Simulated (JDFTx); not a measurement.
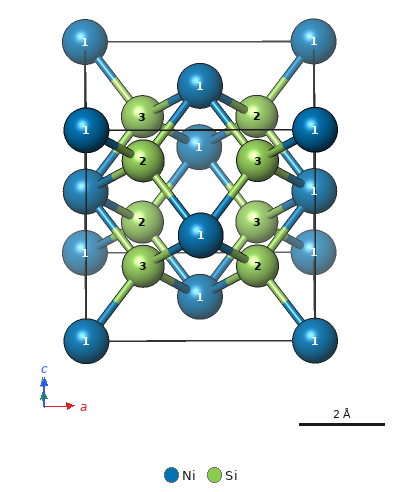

**Figure 1.** The input geometry (ball-and-stick view of the cell 4 times as large as that of the calculation, set on its symmetry axes, seen at an oblique angle; atoms are numbered from 1 in the order of the input). An atom can appear more than once, as a periodic image. Near neighbours in the periodic cell (some may lie outside the picture): Ni has 8 Si at 2.34 Å; Si has 4 Ni at 2.34 Å.

# NiSi$_{2}$: single-point calculation at one volume of an equation of state

System: NiSi$_{2}$ (Fm-3m, 3 atoms in the cell).
Method: Kohn-Sham DFT of a periodic cell, PBEsol, PseudoDojo-SR-PBEsol-0.4.1-standard, spin-polarised (JDFTx 1.7.0 (patched build)).

The structure derives from an entry of the Crystallography Open Database. It belongs to a series of runs on one base structure; here: volume scaled by 1.0.

## Output
```
*************** JDFTx 1.7.0 (patched build) ***************

Input parsed successfully to the following command list (including defaults):
[... the input with its defaults ...]

---------- Setting up symmetries ----------

Found 48 point-group symmetries of the bravais lattice
Found 48 space-group symmetries with basis
Applied RMS atom displacement 0 bohrs to make symmetries exact.

---------- Initializing the Grid ----------
R =
[            0      5.10793      5.10793  ]
[      5.10793            0      5.10793  ]
[      5.10793      5.10793            0  ]
unit cell volume = 266.541
G =
[  -0.615042   0.615042   0.615042  ]
[   0.615042  -0.615042   0.615042  ]
[   0.615042   0.615042  -0.615042  ]
Minimum fftbox size, Smin = [  68  68  68  ]
Chosen fftbox size, S = [  70  70  70  ]

---------- Initializing tighter grid for wavefunction operations ----------
R =
[            0      5.10793      5.10793  ]
[      5.10793            0      5.10793  ]
[      5.10793      5.10793            0  ]
unit cell volume = 266.541
G =
[  -0.615042   0.615042   0.615042  ]
[   0.615042  -0.615042   0.615042  ]
[   0.615042   0.615042  -0.615042  ]
Minimum fftbox size, Smin = [  48  48  48  ]
Chosen fftbox size, S = [  48  48  48  ]

---------- Exchange Correlation functional ----------
Initalized PBEsol GGA exchange.
Initalized PBEsol GGA correlation.

---------- Setting up pseudopotentials ----------
Width of ionic core gaussian charges (only for fluid interactions / plotting) set to 0

Reading pseudopotential file 'pseudo/Ni.upf':
  'Ni' pseudopotential, 'PBESOL' functional
  Generated using ONCVPSP code by D. R. Hamann
  18 valence electrons, 4 orbitals, 6 projectors, 1001 radial grid points, with lMax = 2
    3S    l: 0   occupation:  2.0   eigenvalue: -4.070998
    3P    l: 1   occupation:  6.0   eigenvalue: -2.618562
    3D    l: 2   occupation:  8.0   eigenvalue: -0.327098
    4S    l: 0   occupation:  2.0   eigenvalue: -0.208097
  Core radius for overlap checks: 1.60 bohrs.

Reading pseudopotential file 'pseudo/Si.upf':
  'Si' pseudopotential, 'PBESOL' functional
  Generated using ONCVPSP code by D. R. Hamann
  4 valence electrons, 2 orbitals, 6 projectors, 1001 radial grid points, with lMax = 2
    3S    l: 0   occupation:  2.0   eigenvalue: -0.395742
    3P    l: 1   occupation:  2.0   eigenvalue: -0.149099
  Core radius for overlap checks: 1.86 bohrs.

Initialized 2 species with 3 total atoms.

Folded 1 k-points by 9x9x9 to 729 k-points.

---------- Setting up k-points, bands, fillings ----------
Reduced to 35 k-points under symmetry.
Computing the number of bands and number of electrons
Calculating initial fillings.
nElectrons:  26.000000   nBands: 20   nStates: 70

----- Setting up reduced wavefunction bases (one per k-point) -----
average nbasis = 4367.711 , ideal nbasis = 4366.695

---------- Setting up ewald sum ----------
Optimum gaussian width for ewald sums = 2.168338 bohr.
Real space sum over 1331 unit cells with max indices [  5  5  5  ]
Reciprocal space sum over 3375 terms with max indices [  7  7  7  ]

---------- Allocating electronic variables ----------
Initializing wave functions:  linear combination of atomic orbitals
Note: number of bands (20) exceeds available atomic orbitals (18)
Ni (M=1) pseudo-atom majority spin occupations:   s ( 1 0.5 )  p ( 3 )  d ( 5 )
Ni (M=1) pseudo-atom minority spin occupations:   s ( 1 0 )  p ( 3 )  d ( 4.5 )
Si pseudo-atom occupations:   s ( 2 )  p ( 2 )
	FillingsUpdate:  mu: +1.017930083  nElectrons: 26.000000  magneticMoment: [ Abs: 0.04330  Tot: +0.03679 ]
LCAOMinimize: Iter:   0  F: -169.2231889105068774  |grad|_K:  7.335e-03  alpha:  1.000e+00
	FillingsUpdate:  mu: +1.017515458  nElectrons: 26.000000  magneticMoment: [ Abs: 0.04805  Tot: +0.04504 ]
LCAOMinimize: Iter:   1  F: -169.2835466930599750  |grad|_K:  7.203e-03  alpha:  3.986e-02  linmin: -2.930e-02  cgtest:  9.759e-01
LCAOMinimize: 	Wrong curvature in test step, increasing alphaT to 1.195944e-01.
[... 70 lines of inner loops ...]
	FillingsUpdate:  mu: +0.756651169  nElectrons: 26.000000  magneticMoment: [ Abs: 0.05510  Tot: +0.05414 ]
LCAOMinimize: Iter:  30  F: -171.6893304107258018  |grad|_K:  6.725e-03  alpha: -5.928e+00  linmin: -2.297e-01  cgtest:  8.667e-01
LCAOMinimize: Encountered beta<0, resetting CG.
LCAOMinimize: None of the convergence criteria satisfied after 30 iterations.

-------- Electronic minimization -----------
Will mix electronic density at each iteration.
	FillingsUpdate:  mu: +0.756651169  nElectrons: 26.000000  magneticMoment: [ Abs: 0.05510  Tot: +0.05414 ]
	FillingsUpdate:  mu: +0.656654357  nElectrons: 26.000000  magneticMoment: [ Abs: 0.05510  Tot: +0.05414 ]
SCF: Cycle:  0   F: -160.736772846360395   dF: +1.095e+01   |Residual|: 2.417e+00   |deigs|: 1.554e-01
	FillingsUpdate:  mu: +0.419163470  nElectrons: 26.000000  magneticMoment: [ Abs: 0.09955  Tot: +0.09766 ]
SCF: Cycle:  1   F: -167.999427074821256   dF: -7.263e+00   |Residual|: 1.968e+00   |deigs|: 8.198e-01
	FillingsUpdate:  mu: +0.434005603  nElectrons: 26.000000  magneticMoment: [ Abs: 0.05177  Tot: +0.05175 ]
SCF: Cycle:  2   F: -170.401261759528950   dF: -2.402e+00   |Residual|: 1.052e+00   |deigs|: 3.989e-01
	FillingsUpdate:  mu: +0.472229340  nElectrons: 26.000000  magneticMoment: [ Abs: 0.02987  Tot: +0.02916 ]
SCF: Cycle:  3   F: -171.948850755442294   dF: -1.548e+00   |Residual|: 2.172e-01   |deigs|: 1.925e-01
	FillingsUpdate:  mu: +0.467888520  nElectrons: 26.000000  magneticMoment: [ Abs: 0.02787  Tot: +0.02752 ]
SCF: Cycle:  4   F: -171.920076219500174   dF: +2.877e-02   |Residual|: 2.475e-01   |deigs|: 9.533e-03
	FillingsUpdate:  mu: +0.469111339  nElectrons: 26.000000  magneticMoment: [ Abs: 0.02859  Tot: +0.02816 ]
SCF: Cycle:  5   F: -171.936911142647233   dF: -1.683e-02   |Residual|: 2.343e-01   |deigs|: 2.876e-03
	FillingsUpdate:  mu: +0.507003844  nElectrons: 26.000000  magneticMoment: [ Abs: 0.00790  Tot: +0.00438 ]
SCF: Cycle:  6   F: -171.977607366091831   dF: -4.070e-02   |Residual|: 2.226e-01   |deigs|: 6.022e-02
	FillingsUpdate:  mu: +0.499273927  nElectrons: 26.000000  magneticMoment: [ Abs: 0.00404  Tot: +0.00136 ]
SCF: Cycle:  7   F: -172.032869412084153   dF: -5.526e-02   |Residual|: 1.383e-01   |deigs|: 1.016e-02
	FillingsUpdate:  mu: +0.499377254  nElectrons: 26.000000  magneticMoment: [ Abs: 0.00407  Tot: +0.00137 ]
SCF: Cycle:  8   F: -172.032471534915317   dF: +3.979e-04   |Residual|: 1.392e-01   |deigs|: 6.303e-04
	FillingsUpdate:  mu: +0.499239657  nElectrons: 26.000000  magneticMoment: [ Abs: 0.00398  Tot: +0.00123 ]
SCF: Cycle:  9   F: -172.033341645463565   dF: -8.701e-04   |Residual|: 1.374e-01   |deigs|: 2.232e-04
	FillingsUpdate:  mu: +0.482691875  nElectrons: 26.000000  magneticMoment: [ Abs: 0.00474  Tot: +0.00329 ]
SCF: Cycle: 10   F: -172.052578349557962   dF: -1.924e-02   |Residual|: 7.746e-02   |deigs|: 2.395e-02
	FillingsUpdate:  mu: +0.484415629  nElectrons: 26.000000  magneticMoment: [ Abs: 0.00219  Tot: -0.00011 ]
SCF: Cycle: 11   F: -172.056798128852733   dF: -4.220e-03   |Residual|: 7.048e-02   |deigs|: 2.824e-03
	FillingsUpdate:  mu: +0.484128359  nElectrons: 26.000000  magneticMoment: [ Abs: 0.00195  Tot: +0.00012 ]
SCF: Cycle: 12   F: -172.055833507935034   dF: +9.646e-04   |Residual|: 7.151e-02   |deigs|: 4.768e-04
	FillingsUpdate:  mu: +0.488390531  nElectrons: 26.000000  magneticMoment: [ Abs: 0.00394  Tot: +0.00021 ]
SCF: Cycle: 13   F: -172.062928357930190   dF: -7.095e-03   |Residual|: 1.744e-02   |deigs|: 6.524e-03
	FillingsUpdate:  mu: +0.490141915  nElectrons: 26.000000  magneticMoment: [ Abs: 0.00181  Tot: +0.00025 ]
SCF: Cycle: 14   F: -172.063497638722112   dF: -5.693e-04   |Residual|: 6.385e-03   |deigs|: 2.887e-03
	FillingsUpdate:  mu: +0.489848642  nElectrons: 26.000000  magneticMoment: [ Abs: 0.00105  Tot: +0.00010 ]
SCF: Cycle: 15   F: -172.063531735412141   dF: -3.410e-05   |Residual|: 4.941e-03   |deigs|: 3.617e-04
	FillingsUpdate:  mu: +0.489749547  nElectrons: 26.000000  magneticMoment: [ Abs: 0.00070  Tot: +0.00000 ]
SCF: Cycle: 16   F: -172.063537999684939   dF: -6.264e-06   |Residual|: 4.059e-03   |deigs|: 1.574e-04
	FillingsUpdate:  mu: +0.489761675  nElectrons: 26.000000  magneticMoment: [ Abs: 0.00072  Tot: +0.00001 ]
SCF: Cycle: 17   F: -172.063537760586541   dF: +2.391e-07   |Residual|: 4.381e-03   |deigs|: 1.697e-05
	FillingsUpdate:  mu: +0.489550004  nElectrons: 26.000000  magneticMoment: [ Abs: 0.00022  Tot: +0.00001 ]
SCF: Cycle: 18   F: -172.063546789411362   dF: -9.029e-06   |Residual|: 3.435e-04   |deigs|: 3.881e-04
	FillingsUpdate:  mu: +0.489584407  nElectrons: 26.000000  magneticMoment: [ Abs: 0.00006  Tot: +0.00002 ]
SCF: Cycle: 19   F: -172.063546970962932   dF: -1.816e-07   |Residual|: 1.271e-04   |deigs|: 4.723e-05
	FillingsUpdate:  mu: +0.489583939  nElectrons: 26.000000  magneticMoment: [ Abs: 0.00004  Tot: +0.00000 ]
SCF: Cycle: 20   F: -172.063546988824356   dF: -1.786e-08   |Residual|: 2.482e-05   |deigs|: 1.123e-05
	FillingsUpdate:  mu: +0.489584747  nElectrons: 26.000000  magneticMoment: [ Abs: 0.00002  Tot: +0.00000 ]
SCF: Cycle: 21   F: -172.063546996722039   dF: -7.898e-09   |Residual|: 1.111e-05   |deigs|: 7.667e-06
	FillingsUpdate:  mu: +0.489584194  nElectrons: 26.000000  magneticMoment: [ Abs: 0.00001  Tot: +0.00000 ]
SCF: Cycle: 22   F: -172.063546998579824   dF: -1.858e-09   |Residual|: 3.159e-06   |deigs|: 6.009e-06
	FillingsUpdate:  mu: +0.489584123  nElectrons: 26.000000  magneticMoment: [ Abs: 0.00000  Tot: +0.00000 ]
SCF: Cycle: 23   F: -172.063546999242618   dF: -6.628e-10   |Residual|: 4.786e-06   |deigs|: 5.712e-06
	FillingsUpdate:  mu: +0.489584517  nElectrons: 26.000000  magneticMoment: [ Abs: 0.00000  Tot: +0.00000 ]
SCF: Cycle: 24   F: -172.063546999468031   dF: -2.254e-10   |Residual|: 1.998e-06   |deigs|: 7.361e-06
SCF: Converged (|Delta E|<1.000000e-09 for 2 iters).

Setting wave functions to eigenvectors of Hamiltonian

# Stress tensor in Cartesian coordinates [Eh/a0^3]:
[  3.24129e-05            0            0  ]
[            0  3.24129e-05            0  ]
[            0            0  3.24129e-05  ]

# Ionic positions in lattice coordinates:
ion Ni   0.000000000000000   0.000000000000000   0.000000000000000 1
ion Si   0.750000000000000   0.750000000000000   0.750000000000000 1
ion Si   0.250000000000000   0.250000000000000   0.250000000000000 1

# Forces in Cartesian coordinates:
force Ni   0.000000000000000   0.000000000000000  -0.000000000000000 1
force Si   0.000000000000000   0.000000000000000  -0.000000000000000 1
force Si  -0.000000000000000   0.000000000000000   0.000000000000000 1

# Energy components:
   Eewald =      -92.8967319446008730
       EH =       71.7265732434179171
     Eloc =     -187.2572283261659720
      Enl =      -25.2216088203690312
      Exc =      -24.4253702437960136
 Exc_core =        4.1004720365705083
       KE =       81.9106280421563469
-------------------------------------
     Etot =     -172.0632660127870963
       TS =        0.0002809866809481
-------------------------------------
        F =     -172.0635469994680307

IonicMinimize: Iter:   0  F: -172.063546999468031  |grad|_K:  6.347e-36
IonicMinimize: Converged (|grad|_K<1.000000e-04).

#--- Lowdin population analysis ---
# oxidation-state Ni +0.567
# magnetic-moments Ni +0.000
# oxidation-state Si -0.109 -0.109
# magnetic-moments Si -0.000 -0.000

Dumping 'run.eigStats' ...
	eMin: -3.346143 at state 0 ( [ +0.000000 +0.000000 +0.000000 ] spin 1 )
	HOMO: +0.487612 at state 49 ( [ +0.000000 +0.222222 +0.333333 ] spin -1 )
	mu  : +0.489585
	LUMO: +0.491306 at state 5 ( [ +0.000000 +0.111111 +0.111111 ] spin 1 )
	eMax: +0.906412 at state 55 ( [ +0.000000 +0.333333 +0.444444 ] spin -1 )
	HOMO-LUMO gap: +0.003695
	Optical gap  : +0.015410 at state 40 ( [ +0.000000 +0.111111 +0.111111 ] spin -1 )
Done!
```

The run was set up as follows.

## Input file
```
lattice \
    0.0000000000     5.1079297149     5.1079297149 \
    5.1079297149     0.0000000000     5.1079297149 \
    5.1079297149     5.1079297149     0.0000000000
coords-type Lattice
ion Ni     0.0000000000     0.0000000000     0.0000000000 1
ion Si     0.7500000000     0.7500000000     0.7500000000 1
ion Si     0.2500000000     0.2500000000     0.2500000000 1

ion-species pseudo/Ni.upf
ion-species pseudo/Si.upf
elec-cutoff 49 392
elec-ex-corr gga-PBEsol
kpoint-folding 9 9 9
elec-smearing Fermi 0.0018374661
elec-n-bands 20
spintype z-spin
initial-magnetic-moments Ni 1
elec-initial-magnetization 1 no
electronic-SCF nIterations 100 energyDiffThreshold 1e-09
electronic-minimize nIterations 30 energyDiffThreshold 1e-7
forces-output-coords Cartesian

dump-name run.$VAR
dump End Ecomponents EigStats BandEigs Kpoints Forces Stress
```

Launched with:
```bash
jdftx -c 1 -i Si2Ni.in -o Si2Ni.out
```

## Results in brief

```json
{"quantity": "outcome", "value": "converged"}
{"quantity": "space group (tolerance 0.01 Å)", "value": "Fm-3m (225)"}
{"quantity": "electrons treated", "value": "26"}
{"quantity": "free energy", "value": "−4682.0876 eV"}
{"quantity": "Fermi energy", "value": "13.322 eV"}
{"quantity": "gap on the k-point mesh", "value": "none (metallic)"}
{"quantity": "net moment of the cell", "value": "0.00 μB"}
{"quantity": "integrated absolute moment", "value": "0.00 μB"}
{"quantity": "pressure", "value": "−0.95 GPa"}
{"quantity": "largest force (length of the vector)", "value": "under 0.001 eV/Å"}
{"quantity": "hardware", "value": "1 thread of Arm Neoverse V2, 24 GiB of memory available, shared host"}
{"quantity": "wall time", "value": "14 min"}
{"quantity": "peak memory", "value": "0.42 GiB"}
```
